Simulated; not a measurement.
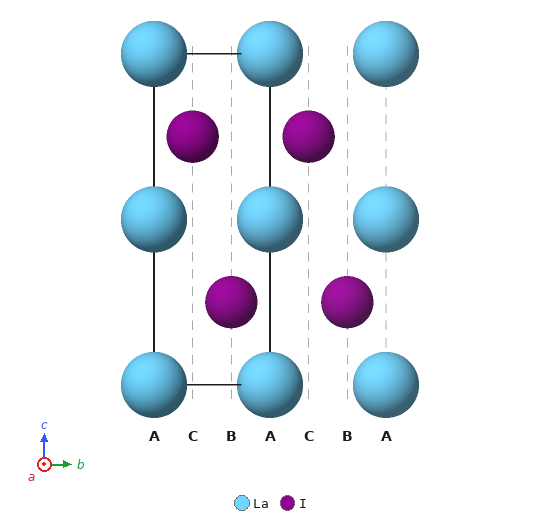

Projection along an edge of the hexagonal mesh, stacking direction c upwards. The dashed lines mark the three columns A (0, 0), B (1/3, 2/3) and C (2/3, 1/3). The sequence starts with the first layer at or above the cell's origin.

System LaI; source of the atomic positions: a calculation's input that goes back to an entry of the Crystallography Open Database (an earlier step may have relaxed or displaced it).

Q: Read off the stacking sequence over one period.

A: La(A) – I(B) – La(A) – I(C) (four layers in 9.71 Å).

Q: How are the I layers alone stacked?

A: I layers alone: BC, the hexagonal type.

Q: Which positions between or in the I layers do the other atoms fill?

A: La: two octahedral sites (per hexagonal cell).

Timing: the calculation behind this (4 atoms in its input) took 57 s of wall time on one thread (processor not recorded). The program was a development build.
